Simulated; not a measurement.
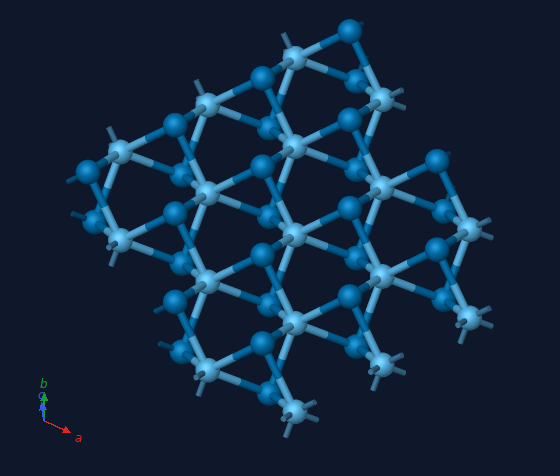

A cut-out of a periodic net derived from a crystal structure. Nodes are coloured by topological kind. One layer is drawn. Edges to nodes outside the piece are drawn as stubs.

Q: Classify the net: periodicity, connectivity, name.

A: A binodal (3,6)-connected, two-periodic (layers) net. It is the net of the trigonal-prismatic layers of 2H-MoS2.

Q: Give point symbol and coordination sequence of each kind of node.

A: 3-connected node: 4^3, sequence 3, 13, 9, 24, 15, 36; 6-connected node: 4^3.6^12, sequence 6, 6, 18, 12, 30, 18.

Origin of the net. The compound is WSe₂ (space group P6_3/mmc, No. 194), taken as the geometry relaxed with the program, DFT PBEsol, scalar-relativistic, plane waves, PAW. Bonds are taken as Se–W below 2.8 Å; no other contact counts. The graph is simplified in the usual way: terminal and isolated atoms are pruned, two-connected atoms become edges. Se is a 3-connected node; W is a 6-connected node, in the ratio 2:1.

A run of the PBEsol cell relaxation behind this (6 atoms in its input) needed 1.8 min of wall time on one thread of Arm Neoverse V1, with a peak memory of 0.51 GiB. The host was shared, and the program was a development build.
